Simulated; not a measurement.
# MgO: molecular dynamics (part 5 of 5)

MgO (slab, 24 atoms in the cell); DFT PBEsol, scalar-relativistic, plane waves, PAW, PAW set soft_1, no spin polarisation; cutoff 420 eV, 2×2×1 k-mesh, Fermi–Dirac smearing of 0.02 eV. The structure derives from an entry of the Crystallography Open Database. The input holds or restrains some coordinates. It belongs to a series of runs on one base structure; here: dynamics from the last frame of the run before.

Geometry of the input (Å; fractional positions):
```
5.5013  0.0000  0.0000
2.7506  4.7643  0.0000
0.0000  0.0000  16.6147
Mg 0.0000  0.0000  0.0602
O  0.3333  0.8333  0.1278
Mg 0.0000  0.5000  0.0602
O  0.3333  0.3333  0.1278
Mg 0.5000  0.0000  0.0602
O  0.8333  0.8333  0.1278
Mg 0.5000  0.5000  0.0602
O  0.8333  0.3333  0.1278
Mg 0.7125  0.6477  0.2237
O  1.0234  0.4350  0.2917
Mg 0.6973  0.1562  0.2119
O  1.0090  -0.0232  0.3059
Mg 0.2151  0.6118  0.2372
O  0.5537  0.4976  0.2981
Mg 0.2004  0.1377  0.2025
O  0.5238  0.0196  0.2712
Mg 0.3310  0.1288  0.3644
O  0.4227  0.3244  0.4634
Mg 0.3670  0.9267  0.5197
O  0.6267  0.8158  0.4315
Mg 0.7635  0.3996  0.4016
O  0.0808  0.1770  0.4677
Mg 0.9764  0.7851  0.4114
O  0.2424  0.5979  0.5136
```

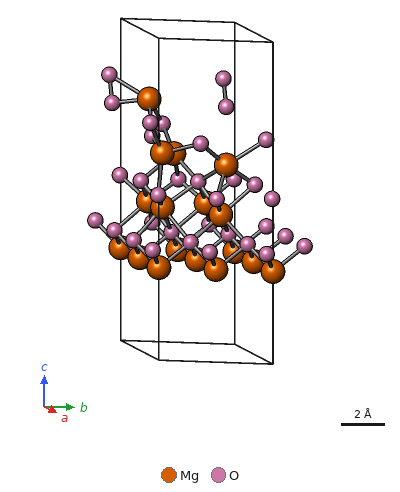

The geometry at step 236 of the log (ball-and-stick view of the cell of the calculation, with the vacuum cut short, seen slightly off an axis; bonded neighbours outside the cell are drawn too).

## Trajectory as extended XYZ, continued
```
24
Lattice="5.5013 0.0000 0.0000 2.7506 4.7643 0.0000 0.0000 0.0000 16.6147" Properties=species:S:1:pos:R:3:forces:R:3 step=203 time_fs=304.5 energy=-29686.25836 temperature=1654.9
Mg    0.0000    0.0000    1.0000   -0.1234  -0.0486  -0.2340
O     4.1260    3.9702    2.1229   -0.1550  -0.2312   0.2897
Mg    1.3753    2.3821    1.0000    0.0804   0.0556  -0.0454
O     2.7506    1.5881    2.1229   -0.0428  -0.0971  -0.0600
Mg    2.7506    0.0000    1.0000    0.0730   0.0550  -0.0198
O     6.8766    3.9702    2.1229    0.3688  -0.1150   0.1590
Mg    4.1260    2.3821    1.0000   -0.0190  -0.0980   0.1043
O     5.5013    1.5881    2.1229    0.0331  -0.2571   0.3213
Mg    5.5815    3.1691    3.5262   -0.7417  -4.0399  -1.9965
O     6.9688    2.4404    4.6566   -0.8334  -1.5552  -0.3935
Mg    4.1821    0.5351    3.6907    0.5354   1.5814  -1.2577
O     5.6148   -0.1549    4.7615    0.3710   0.7456  -0.1160
Mg    2.8617    3.1436    3.6390    0.7033  -1.6076  -0.6874
O     4.2329    2.1210    4.6770   -0.1971   1.2348   1.3994
Mg    1.2645    0.7155    3.5104    1.6628   0.9697   0.3930
O     2.7776   -0.2257    4.5233   -2.3076   3.5779   2.7863
Mg    2.5865    1.3640    5.7711    0.2705   0.1702  -0.3135
O     3.2303    3.0990    8.0148    1.2291  -0.0504   1.1955
Mg    5.0045    5.7309    8.2825    0.5462  -0.1687   0.8608
O     6.2828    4.8085    7.0703   -1.9319   1.2889   1.1995
Mg    5.5019    3.2382    6.2814    0.7500  -0.7832  -1.3137
O     0.8557    1.6253    7.2110    1.9070   1.3803   0.6670
Mg    8.0265    5.1864    6.5392   -1.2641  -2.4398  -1.0025
O     4.0551    3.3704    9.1582   -0.9147   0.4326  -1.9357
24
Lattice="5.5013 0.0000 0.0000 2.7506 4.7643 0.0000 0.0000 0.0000 16.6147" Properties=species:S:1:pos:R:3:forces:R:3 step=211 time_fs=316.5 energy=-29686.30068 temperature=1718.8
Mg    0.0000    0.0000    1.0000   -0.0480  -0.0161  -0.4759
O     4.1260    3.9702    2.1229   -0.2218  -0.2600   0.0114
Mg    1.3753    2.3821    1.0000    0.0248   0.0367  -0.5655
O     2.7506    1.5881    2.1229   -0.0945  -0.2727  -0.2867
Mg    2.7506    0.0000    1.0000    0.0427   0.0395  -0.0414
O     6.8766    3.9702    2.1229    0.2545  -0.3728   0.2673
Mg    4.1260    2.3821    1.0000   -0.0131  -0.1168  -0.3468
O     5.5013    1.5881    2.1229   -0.0243  -0.4777   0.4562
Mg    5.5034    2.9978    3.5049   -0.2549   1.7250  -0.1010
O     7.0344    2.4411    4.6331   -2.9212  -0.3106  -0.1076
Mg    4.2565    0.5335    3.6513   -2.0237   0.8047  -0.3649
O     5.6592   -0.0253    4.7299   -0.2249  -1.6190  -2.0956
Mg    2.7788    3.0350    3.4945    1.8402   1.6113  -0.1114
O     4.1382    2.2088    4.6150    0.7750   0.1353   1.5002
Mg    1.2720    0.8205    3.5156    2.2986  -0.9099   0.0534
O     2.6591   -0.1201    4.5244    0.6726   0.0791   0.6215
Mg    2.6721    1.4866    5.8237   -0.1881  -0.1878  -0.8846
O     3.2669    3.3194    8.0917    0.8581  -0.3045   0.9669
Mg    4.9487    5.6907    8.2002    0.8997  -0.7847   2.3806
O     6.3612    4.9275    7.1543   -2.3482   0.1893   0.1178
Mg    5.5126    3.2868    6.0667    1.2371  -0.2864  -0.1273
O     0.9887    1.6827    7.1232   -0.9042   0.3825  -0.9555
Mg    8.0201    5.1042    6.4048    0.7990   0.2663   2.0972
O     3.8744    3.4363    9.3386   -0.4354   0.6492  -2.0086
24
Lattice="5.5013 0.0000 0.0000 2.7506 4.7643 0.0000 0.0000 0.0000 16.6147" Properties=species:S:1:pos:R:3:forces:R:3 step=219 time_fs=328.5 energy=-29685.61429 temperature=1477.6
Mg    0.0000    0.0000    1.0000    0.0409   0.0565  -0.6890
O     4.1260    3.9702    2.1229    0.1314  -0.3792  -0.1204
Mg    1.3753    2.3821    1.0000   -0.0370  -0.0048  -1.0664
O     2.7506    1.5881    2.1229    0.1925  -0.6252  -0.2291
Mg    2.7506    0.0000    1.0000    0.0021  -0.0076  -0.4189
O     6.8766    3.9702    2.1229   -0.0494  -0.3825   0.1441
Mg    4.1260    2.3821    1.0000    0.0049  -0.1375  -1.0198
O     5.5013    1.5881    2.1229   -0.0839  -1.1126  -0.2739
Mg    5.4360    2.8825    3.4341   -0.1207   3.7882   0.7254
O     6.9019    2.3894    4.5660   -0.6205   1.9903  -0.1151
Mg    4.2322    0.5644    3.6098   -2.2560   0.6250  -0.0277
O     5.6666   -0.0331    4.5442   -1.5256  -1.2297   0.6688
Mg    2.7827    3.0361    3.3561    0.1737   2.2961   1.9802
O     4.0533    2.3415    4.6580    1.6295  -0.7352   0.5098
Mg    1.4120    0.8816    3.5165   -0.5090  -1.7577  -1.5123
O     2.5341    0.0197    4.5976    3.6863  -1.8431   0.6098
Mg    2.7557    1.5922    5.8242   -1.5003  -0.3401  -0.2393
O     3.3922    3.5592    8.1654   -0.2901  -0.0162  -2.6345
Mg    4.9185    5.6233    8.2333   -0.9063  -0.3895   1.6793
O     6.2844    5.0408    7.2077    0.7650  -0.6120  -1.2369
Mg    5.5850    3.3342    5.8794    0.8018  -0.5756   0.8672
O     1.0841    1.7277    7.0230   -1.0715   0.0264  -0.0435
Mg    8.0377    5.0150    6.3796    0.8174   0.8072   0.8143
O     3.6777    3.5528    9.4173    0.7248   0.5587   1.6278
24
Lattice="5.5013 0.0000 0.0000 2.7506 4.7643 0.0000 0.0000 0.0000 16.6147" Properties=species:S:1:pos:R:3:forces:R:3 step=228 time_fs=342.0 energy=-29685.75737 temperature=1354.1
Mg    0.0000    0.0000    1.0000   -0.0246   0.1863  -0.6489
O     4.1260    3.9702    2.1229    0.4935  -0.0370  -0.3365
Mg    1.3753    2.3821    1.0000   -0.0187   0.0045  -0.9730
O     2.7506    1.5881    2.1229    0.6592   0.0502   0.2600
Mg    2.7506    0.0000    1.0000    0.0749  -0.0042  -0.8293
O     6.8766    3.9702    2.1229   -0.4791  -0.0647  -0.3916
Mg    4.1260    2.3821    1.0000   -0.0562  -0.2253  -1.1289
O     5.5013    1.5881    2.1229   -0.1717  -0.8884  -0.8393
Mg    5.3776    2.9751    3.3621   -0.0236   2.0998   0.5276
O     6.7359    2.4307    4.4714    2.6375   0.0009  -0.3415
Mg    4.0721    0.6135    3.6222    0.5869   1.2074  -0.0787
O     5.5492   -0.1221    4.4018    0.2477   2.1791   2.7100
Mg    2.7948    3.2169    3.3578   -0.7128  -1.6006   0.9712
O     4.0979    2.4262    4.7302    0.1071  -0.8364  -0.5956
Mg    1.5420    0.8807    3.4596   -2.8992  -1.5692   0.6986
O     2.6428    0.0132    4.7012    0.1837   1.0350  -2.0691
Mg    2.7248    1.6924    5.8333   -1.1711  -0.7716   0.4923
O     3.5597    3.8214    8.1254    0.1085   0.1176   1.4497
Mg    4.7779    5.5639    8.3714    0.0310  -0.8003  -0.8061
O     6.2519    5.0873    7.1131    0.1211  -0.2020   0.4477
Mg    5.6975    3.3503    5.7418   -0.0154  -1.4936   3.6296
O     1.0331    1.7488    6.9893   -0.0594  -0.0422   0.3422
Mg    8.1095    4.9545    6.4412    0.0915   1.1073  -0.0780
O     3.5206    3.7514    9.5490    0.2893   0.5472  -2.4120
24
Lattice="5.5013 0.0000 0.0000 2.7506 4.7643 0.0000 0.0000 0.0000 16.6147" Properties=species:S:1:pos:R:3:forces:R:3 step=236 time_fs=354.0 energy=-29685.87485 temperature=1385.9
Mg    0.0000    0.0000    1.0000   -0.0972   0.1907  -0.7020
O     4.1260    3.9702    2.1229   -0.1471   0.3621  -0.1954
Mg    1.3753    2.3821    1.0000    0.0458  -0.0138  -0.7739
O     2.7506    1.5881    2.1229    0.5033   0.0923   0.2677
Mg    2.7506    0.0000    1.0000    0.1152   0.1217  -1.0213
O     6.8766    3.9702    2.1229   -0.4350   0.3220  -0.3623
Mg    4.1260    2.3821    1.0000   -0.1176  -0.2699  -0.9795
O     5.5013    1.5881    2.1229   -0.3362  -0.2204  -0.3841
Mg    5.3631    3.1549    3.3294    1.2240  -0.3292   1.5952
O     6.8143    2.4391    4.3834    1.2421   0.5097   0.6797
Mg    3.9789    0.7077    3.5970    3.1445   1.7008  -0.4945
O     5.4921   -0.0387    4.4984    0.5357   2.0317   1.8335
Mg    2.7672    3.3173    3.4387   -0.3237  -2.4345   0.2019
O     4.1704    2.4407    4.7650   -0.6974  -0.0574  -0.5025
Mg    1.4778    0.8636    3.4533   -2.1682  -1.0629   0.9327
O     2.7672    0.0446    4.7038   -2.4701  -0.6127  -1.2370
Mg    2.6275    1.7533    5.8904    0.4609  -1.2539  -0.5630
O     3.7208    3.9993    8.1938   -1.2401  -2.0327  -2.0934
Mg    4.6535    5.5268    8.4530    1.8508   1.3693  -0.8251
O     6.2722    5.1138    6.9813   -0.3479  -0.3344   1.9237
Mg    5.8334    3.2634    5.8020   -1.0489   0.2593   1.7425
O     0.9613    1.7627    7.0312    0.7194   0.2796   0.4701
Mg    8.1570    4.9699    6.4964   -0.5250   0.9561  -0.4457
O     3.4729    3.9449    9.5126    0.1130   0.4267   0.9326
24
Lattice="5.5013 0.0000 0.0000 2.7506 4.7643 0.0000 0.0000 0.0000 16.6147" Properties=species:S:1:pos:R:3:forces:R:3 step=244 time_fs=366.0 energy=-29686.30739 temperature=1532.0
Mg    0.0000    0.0000    1.0000   -0.0914   0.0449  -0.7242
O     4.1260    3.9702    2.1229   -0.5797   0.2775   0.2172
Mg    1.3753    2.3821    1.0000    0.1092  -0.0277  -0.5384
O     2.7506    1.5881    2.1229    0.2378   0.1046  -0.1891
Mg    2.7506    0.0000    1.0000    0.0608   0.1987  -0.7478
O     6.8766    3.9702    2.1229    0.1138   0.6187  -0.2154
Mg    4.1260    2.3821    1.0000   -0.1109  -0.1257  -0.7479
O     5.5013    1.5881    2.1229   -0.5104   0.1197   0.2382
Mg    5.4408    3.2922    3.3668    0.6714  -0.9052   1.5457
O     6.9801    2.4580    4.3284   -2.8654   0.1741   3.3419
Mg    4.0674    0.8775    3.5454    0.3753   0.1231   0.8435
O     5.5038    0.1989    4.7213   -0.3372  -1.4179  -1.8520
Mg    2.7424    3.3119    3.5370    2.2126   1.1513  -0.4164
O     4.1369    2.4492    4.8001    0.3032   0.7702  -0.3886
Mg    1.2908    0.8467    3.4937    0.8381  -0.4189   0.0843
O     2.7125    0.0602    4.5932   -0.3671  -0.6048  -0.4492
Mg    2.5508    1.7504    5.9482    1.9056  -1.9959  -1.1438
O     3.8017    3.9980    8.1188   -1.4883  -1.9261  -0.1387
Mg    4.6315    5.5844    8.4837    1.8755   0.6028   0.0050
O     6.3179    5.1321    7.0304   -1.1201  -0.3231   1.2310
Mg    5.9182    3.1978    5.9466   -1.8887   1.8047  -0.2157
O     0.9708    1.7755    7.1274    0.6112   0.8208  -0.1053
Mg    8.1606    5.0330    6.5442   -0.5046   0.5624   1.3343
O     3.4712    4.1755    9.4896    0.5493   0.3722  -0.9685
24
Lattice="5.5013 0.0000 0.0000 2.7506 4.7643 0.0000 0.0000 0.0000 16.6147" Properties=species:S:1:pos:R:3:forces:R:3 step=252 time_fs=378.0 energy=-29686.45889 temperature=1500.4
Mg    0.0000    0.0000    1.0000   -0.0978  -0.0493  -0.4833
O     4.1260    3.9702    2.1229   -0.4937   0.0616   0.2314
Mg    1.3753    2.3821    1.0000    0.1307  -0.0193  -0.0967
O     2.7506    1.5881    2.1229    0.1991   0.3894  -0.4638
Mg    2.7506    0.0000    1.0000    0.0227   0.1897  -0.1227
O     6.8766    3.9702    2.1229    0.6009   0.4929  -0.4004
Mg    4.1260    2.3821    1.0000   -0.0683   0.0034  -0.3985
O     5.5013    1.5881    2.1229   -0.3883   0.3671   0.3970
Mg    5.5430    3.3755    3.4598    0.2692  -2.1015  -0.5947
O     6.9599    2.5219    4.5042   -1.2140   0.1187   0.7735
Mg    4.1835    1.0568    3.5785   -2.2292  -1.6855   0.5527
O     5.4835    0.3199    4.8072   -1.2808  -2.1557  -0.7461
Mg    2.8363    3.3548    3.6171   -0.6397  -0.0469   0.2085
O     4.1136    2.5108    4.8067    0.7498   0.7848   0.4048
Mg    1.1380    0.8197    3.5396    3.6248   1.9193  -0.7078
O     2.6109    0.0705    4.4141    1.2729   2.0304   2.1848
Mg    2.5772    1.6529    5.9297    1.0501  -1.1889  -0.7505
O     3.7942    3.8459    8.0259   -1.0268   0.8986   1.7897
Mg    4.7137    5.6677    8.5011    1.5056  -1.0827  -0.0632
O     6.2968    5.1408    7.1637   -0.9464  -0.1891   0.1584
Mg    5.8900    3.2338    6.0747   -1.3006   1.6490  -0.0722
O     1.0266    1.8519    7.2399    0.0737   0.5636  -0.9135
Mg    8.1599    5.1268    6.6553   -0.5152   0.0088   1.3544
O     3.4717    4.4190    9.4005    0.7012  -0.9583  -2.2416
24
Lattice="5.5013 0.0000 0.0000 2.7506 4.7643 0.0000 0.0000 0.0000 16.6147" Properties=species:S:1:pos:R:3:forces:R:3 step=260 time_fs=390.0 energy=-29686.99270 temperature=1689.8
Mg    0.0000    0.0000    1.0000   -0.1127  -0.1173  -0.2565
O     4.1260    3.9702    2.1229   -0.2910   0.0060   0.4755
Mg    1.3753    2.3821    1.0000    0.1588   0.0599  -0.1082
O     2.7506    1.5881    2.1229    0.0702   0.6272  -0.2408
Mg    2.7506    0.0000    1.0000    0.0193   0.1129   0.0476
O     6.8766    3.9702    2.1229    0.5888   0.2401  -0.2982
Mg    4.1260    2.3821    1.0000   -0.0736   0.0695  -0.2628
O     5.5013    1.5881    2.1229   -0.4099   0.5443   0.6522
Mg    5.6223    3.3553    3.5155   -0.8873   0.4062  -0.3398
O     6.8207    2.6052    4.7299    1.3901  -0.6911  -1.1702
Mg    4.1555    1.1350    3.6288   -1.3949  -1.7729  -0.2306
O     5.3537    0.2508    4.8012    0.3318  -0.6141   0.0533
Mg    2.9015    3.3915    3.7059   -2.5620   0.2369  -0.0252
O     4.1092    2.6298    4.8496    1.0882  -0.4661   0.7429
Mg    1.1601    0.8871    3.5259    1.2578   1.3739   0.0406
O     2.5777    0.2175    4.3875    1.9264  -0.4186   1.7982
Mg    2.6928    1.5162    5.8326   -0.6067   0.7246   0.6770
O     3.7007    3.7544    8.1038   -0.0434  -1.0719  -2.0762
Mg    4.8688    5.6992    8.5376    0.7767   0.6995  -0.9455
O     6.2416    5.1099    7.3260    0.0419   0.0008  -0.8650
Mg    5.7900    3.3558    6.1811   -0.5750   0.7267   0.2189
O     1.0735    1.9744    7.2673    0.3244  -1.1348   0.2980
Mg    8.1465    5.2001    6.8419   -0.3574  -0.1312  -0.3906
O     3.4913    4.5492    9.1544   -0.6605   0.5896   2.2054
```

## Results in brief

| quantity | value |
| --- | --- |
| outcome | finished |
| mean temperature over the second half | 1502 K |
| trajectory | 260 steps, 390 fs |
| ensemble | nvt_langevin |
| temperature in the input | 1350.0 K |
| time step | 1.5 fs |
| electrons treated | 192 |
| potential energy (free energy of the electrons) (last step) | −29686.9927 eV |
| Fermi energy (last step) | 2.481 eV |
| largest force (length of the vector) (last step), held atoms and coordinates included | 2.668 eV/Å |
| wall time | 25 min (CPU time 48 min) |
| peak memory | 1.1 GiB |

## Notes

The program warns: the PAW datasets were made with another functional. The k-point mesh may be coarse for a cell of this size, so the results may not be converged. So short a trajectory is not equilibrated.
